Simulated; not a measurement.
# Single-point calculation, with input and output: InSe (part 2 of 2)

Continued. System: InSe (slab, 16 atoms in the cell). Method: DFT PBE+D3(BJ), scalar-relativistic, plane waves, PAW, no spin polarisation; cutoff 420 eV, 15×7×1 k-mesh, Gaussian smearing of 0.05 eV. The structure derives from an entry of the Crystallography Open Database. It belongs to a series of runs on one base structure; here: clean surface.

Geometry of the input (Å; fractional positions):
```
4.0000  0.0000  0.0000
-2.0000  8.3964  0.0000
0.0000  0.0000  31.9978
In 0.6935  0.3870  0.3125
In 0.5284  0.0567  0.3246
Se 0.2782  0.5564  0.3428
Se 0.9625  0.9251  0.3658
In 0.2219  0.4437  0.4198
In 0.0567  0.1135  0.4318
Se 0.8066  0.6131  0.4500
Se 0.4909  0.9818  0.4730
In 0.7505  0.5030  0.5299
In 0.5880  0.1739  0.5410
Se 0.3339  0.6701  0.5604
Se 0.0239  0.0453  0.5820
In 0.2827  0.5719  0.6420
In 0.1155  0.2245  0.6531
Se 0.8570  0.7214  0.6738
Se 0.5535  0.0998  0.6916
```

### Output, continued
```
  k-point 0: bands = ["-47.5718", "-47.5652", "-47.5553", "-47.5290", "-47.5268", "-47.5229", "-47.5153", "-47.5097", "-47.4814", "-47.4802", "-47.1234", "-47.1212", "-47.1078", "-47.1052", "-47.0881", "-47.0838", "-47.0738", "-47.0737", "-47.0698", "-47.0606", "-46.7295", "-46.7277", "-46.7067", "-46.7003", "-46.6947", "-46.6710", "-46.6690", "-46.6523", "-46.6456", "-46.6415", "-46.0769", "-46.0750", "-46.0318", "-46.0284", "-45.9758", "-45.9451", "-45.9406", "-45.9254", "-45.9225", "-45.9023", "-14.9530", "-14.8320", "-14.7648", "-14.6809", "-14.6232", "-14.5921", "-14.5872", "-14.5672", "-14.5619", "-14.5162", "-14.4532", "-14.4513", "-14.4053", "-14.3460", "-14.3322", "-14.3202", "-14.2962", "-14.2055", "-14.1590", "-14.1395", "-14.0887", "-14.0775", "-13.9810", "-13.9270", "-13.8561", "-13.8333", "-13.7997", "-13.7064", "-13.6659", "-13.6195", "-13.5904", "-13.5447", "-13.5063", "-13.4364", "-13.3635", "-13.3582", "-13.3086", "-13.2592", "-13.2160", "-13.1944", "-13.1827", "-12.8061", "-12.5599", "-12.2372", "-12.0441", "-11.7657", "-11.2496", "-10.9783", "-6.1605", "-6.0188", "-5.5004", "-5.0003", "-4.7401", "-4.0848", "-3.5887", "-3.2679", "-2.8375", "-2.7721", "-2.1142", "-2.0552", "-1.9017", "-1.8535", "-1.5624", "-1.4774", "-1.3418", "-1.3381", "-1.0564", "-1.0026", "-0.8801", "-0.8146", "-0.5219", "-0.3142", "-0.1865", "-0.1566", "0.0322", "0.3213", "0.5438", "0.7374", "1.8294", "2.1509", "2.4230", "2.6450", "2.9926", "3.1556", "3.3129", "3.5138", "3.7388", "4.1753", "4.2852", "4.4501", "4.5866", "4.6975", "4.8338", "4.8732", "5.0306", "5.1623", "5.2608", "5.4005", "5.6472", "5.7831"]
  k-point 1: bands = ["-47.5718", "-47.5652", "-47.5553", "-47.5290", "-47.5268", "-47.5229", "-47.5153", "-47.5097", "-47.4814", "-47.4802", "-47.1234", "-47.1212", "-47.1078", "-47.1052", "-47.0881", "-47.0838", "-47.0738", "-47.0737", "-47.0698", "-47.0606", "-46.7295", "-46.7277", "-46.7067", "-46.7003", "-46.6947", "-46.6710", "-46.6690", "-46.6523", "-46.6456", "-46.6415", "-46.0769", "-46.0750", "-46.0318", "-46.0284", "-45.9758", "-45.9451", "-45.9406", "-45.9254", "-45.9225", "-45.9023", "-14.9524", "-14.8305", "-14.7674", "-14.6810", "-14.6226", "-14.5921", "-14.5872", "-14.5668", "-14.5619", "-14.5169", "-14.4531", "-14.4518", "-14.4054", "-14.3461", "-14.3323", "-14.3202", "-14.2961", "-14.2058", "-14.1589", "-14.1387", "-14.0888", "-14.0771", "-13.9823", "-13.9271", "-13.8561", "-13.8333", "-13.7997", "-13.7067", "-13.6658", "-13.6183", "-13.5918", "-13.5439", "-13.5073", "-13.4365", "-13.3635", "-13.3582", "-13.3087", "-13.2594", "-13.2159", "-13.1876", "-13.1735", "-12.8234", "-12.5469", "-12.2515", "-12.0330", "-11.7786", "-11.2405", "-10.9890", "-6.1268", "-6.0049", "-5.4739", "-5.0221", "-4.7139", "-4.0865", "-3.6409", "-3.2955", "-2.8879", "-2.7385", "-2.0980", "-2.0896", "-1.9466", "-1.8549", "-1.5407", "-1.5139", "-1.4013", "-1.2979", "-1.0363", "-1.0260", "-0.8430", "-0.8174", "-0.4970", "-0.3459", "-0.1556", "-0.1498", "0.0249", "0.4728", "0.4996", "0.7810", "1.9153", "2.0989", "2.4014", "2.5632", "3.0207", "3.1020", "3.2260", "3.5422", "3.7520", "4.0690", "4.3092", "4.4610", "4.5501", "4.6936", "4.8169", "4.8178", "4.9776", "5.1103", "5.3502", "5.3879", "5.6970", "5.7449"]
  k-point 2: bands = ["-47.5718", "-47.5652", "-47.5553", "-47.5290", "-47.5268", "-47.5229", "-47.5153", "-47.5097", "-47.4814", "-47.4802", "-47.1234", "-47.1212", "-47.1078", "-47.1052", "-47.0881", "-47.0838", "-47.0738", "-47.0737", "-47.0698", "-47.0606", "-46.7295", "-46.7277", "-46.7067", "-46.7003", "-46.6947", "-46.6710", "-46.6690", "-46.6523", "-46.6456", "-46.6415", "-46.0769", "-46.0750", "-46.0318", "-46.0284", "-45.9758", "-45.9451", "-45.9406", "-45.9254", "-45.9224", "-45.9023", "-14.9509", "-14.8266", "-14.7737", "-14.6811", "-14.6211", "-14.5922", "-14.5872", "-14.5659", "-14.5619", "-14.5183", "-14.4529", "-14.4529", "-14.4056", "-14.3461", "-14.3325", "-14.3202", "-14.2961", "-14.2064", "-14.1587", "-14.1368", "-14.0891", "-14.0761", "-13.9854", "-13.9273", "-13.8563", "-13.8333", "-13.7996", "-13.7075", "-13.6657", "-13.6154", "-13.5951", "-13.5419", "-13.5098", "-13.4367", "-13.3635", "-13.3580", "-13.3087", "-13.2599", "-13.2158", "-13.1871", "-13.1304", "-12.8702", "-12.5107", "-12.2907", "-12.0019", "-11.8132", "-11.2165", "-11.0166", "-6.0590", "-5.9578", "-5.4158", "-5.0615", "-4.6420", "-4.1063", "-3.8413", "-3.2226", "-3.0544", "-2.5786", "-2.2744", "-2.1583", "-1.9420", "-1.7863", "-1.6310", "-1.5649", "-1.3845", "-1.2385", "-1.1469", "-1.0827", "-0.7877", "-0.7041", "-0.4121", "-0.3916", "-0.1587", "-0.0979", "0.0744", "0.4073", "0.7671", "0.8641", "1.8815", "2.1201", "2.3537", "2.5136", "2.9016", "2.9980", "3.2189", "3.5221", "3.7568", "4.0064", "4.2987", "4.4589", "4.4673", "4.5982", "4.7111", "4.8038", "4.8851", "5.1027", "5.2528", "5.3392", "5.7902", "5.8013"]
  k-point 52: bands = ["-47.5717", "-47.5653", "-47.5553", "-47.5291", "-47.5266", "-47.5228", "-47.5154", "-47.5097", "-47.4815", "-47.4800", "-47.1234", "-47.1209", "-47.1079", "-47.1050", "-47.0881", "-47.0838", "-47.0739", "-47.0736", "-47.0698", "-47.0605", "-46.7296", "-46.7274", "-46.7067", "-46.7003", "-46.6947", "-46.6711", "-46.6688", "-46.6523", "-46.6456", "-46.6415", "-46.0770", "-46.0748", "-46.0319", "-46.0282", "-45.9758", "-45.9452", "-45.9406", "-45.9255", "-45.9223", "-45.9022", "-14.9555", "-14.8861", "-14.8558", "-14.7370", "-14.6726", "-14.6532", "-14.5670", "-14.5509", "-14.5476", "-14.5266", "-14.5160", "-14.4800", "-14.4559", "-14.3557", "-14.3382", "-14.2883", "-14.2857", "-14.2152", "-14.1839", "-14.1826", "-14.0780", "-14.0728", "-13.9960", "-13.9846", "-13.8671", "-13.8398", "-13.7937", "-13.7183", "-13.6896", "-13.6820", "-13.6159", "-13.5213", "-13.5019", "-13.4673", "-13.3625", "-13.3450", "-13.3007", "-13.2505", "-13.2414", "-13.1114", "-12.3327", "-12.2118", "-11.8738", "-11.7783", "-11.4291", "-11.3248", "-10.5873", "-10.5072", "-6.2850", "-6.0360", "-5.5589", "-5.4317", "-5.2768", "-4.9637", "-4.7668", "-4.2767", "-3.4930", "-3.1522", "-2.9200", "-2.7485", "-2.6328", "-2.4429", "-2.3065", "-2.1699", "-2.0897", "-1.8677", "-1.7948", "-1.6903", "-1.4260", "-1.3638", "-1.2566", "-0.9402", "-0.8699", "-0.3258", "0.1513", "0.2423", "0.2850", "0.6681", "1.8752", "2.0674", "2.4129", "2.6645", "2.7167", "3.0709", "3.2786", "3.4148", "3.8921", "4.0445", "4.2347", "4.3852", "4.6080", "4.7165", "4.8324", "4.9189", "5.1346", "5.3896", "5.6219", "5.7753", "5.9370", "6.1153"]
--- Band densities, each state counted as filled ---
  window                                       electrons  max residual (eV)  cut levels
  e_range: [-2, -1]                            11.028571             2.3e-9           0
  e_range: [-1, -0.5]                           4.304762             3.5e-9           0
  e_range: [-0.5, -0.25]                        1.695238             3.3e-9           0
  e_range: [-0.25, 0]                           2.266667             3.6e-9           0
  e_range: [0, 0.25]                            2.038095             3.4e-6           0
  e_range: [0.25, 0.5]                          1.847619             3.5e-6           0
  e_range: [0.5, 1]                             0.152381             1.0e-6           0
  e_range: [1, 1.5]                             0.628571             3.3e-6           0
```

### File band_densities.tsv
```
# window	n_electrons	max_residual_ev	n_cut_levels
# fermi_ev = 0.451154
# range_zeros_ev = 0.451154
# range_zeros_ev: from where a range's energies are measured, in spin up and in spin down where the run solves two channels
e_range_-2_-1	11.028571	2.325e-9	0
e_range_-1_-0.5	4.304762	3.501e-9	0
e_range_-0.5_-0.25	1.695238	3.336e-9	0
e_range_-0.25_0	2.266667	3.598e-9	0
e_range_0_0.25	2.038095	3.378e-6	0
e_range_0.25_0.5	1.847619	3.523e-6	0
e_range_0.5_1	0.152381	9.997e-7	0
e_range_1_1.5	0.628571	3.275e-6	0
```

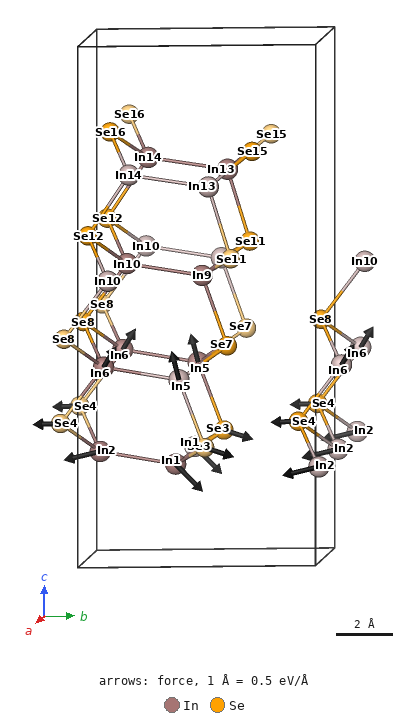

**Figure 1.** Forces on the atoms as black arrows (ball-and-stick view of the cell of the calculation, with the vacuum cut short, seen slightly off an axis; neighbours outside the cell are drawn fainter; atoms are numbered from 1 in the order of the input); the smallest are left out. The largest act on In1 (0.71 eV/Å); In2 (0.70 eV/Å); Se3 (0.57 eV/Å); In5 (0.54 eV/Å), among others. The geometry is not a stationary point of this energy.

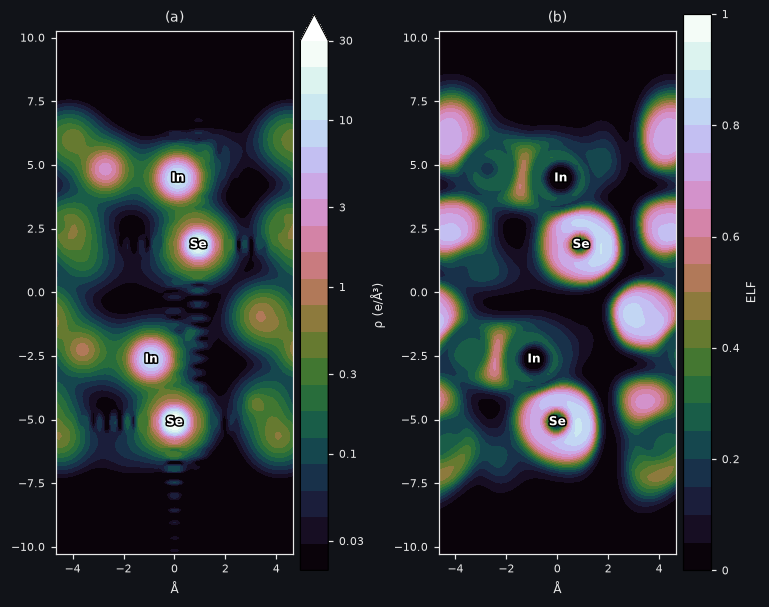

**Figure 2.** (a) valence charge density (pseudo); (b) electron localisation function on the (100) plane of the calculation cell, a cut from vacuum to vacuum. Atoms in the plane: Se and In. In–Se (2.64 Å): ρ is about 0.39 e/Å³ halfway; the ELF is about 0.45 at the midpoint (no shared pair; the contact is polar). The density dies away to nearly zero in the vacuum. The plotted fields are those of the smooth pseudo-waves, so they aren't physical inside the PAW spheres.

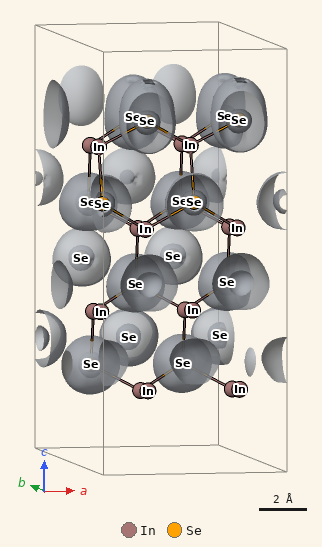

**Figure 3.** Isosurface of the ELF at 0.65 (grey), seen slightly off an axis. Core shells and regions of very low density are left out. Sticks mark near contacts. Values along some short contacts: In–Se (2.57 Å): the ELF is about 0.50 at the midpoint (no shared pair; the contact is polar). In–In (2.79 Å): the ELF is about 0.55 at the midpoint; no shared electron pair.

Cost: the run behind this (16 atoms in its input) took 9.9 min of wall time on 4 threads of AMD EPYC 7R43 (Zen 3), with a peak memory of 6.6 GiB. The command was `dft run input.yaml --threads 4 --pin off --max-ram 8847MiB --backend cpu --events-out ev --progress --plain --runs-dir out`. The host was shared, and the program was a development build.
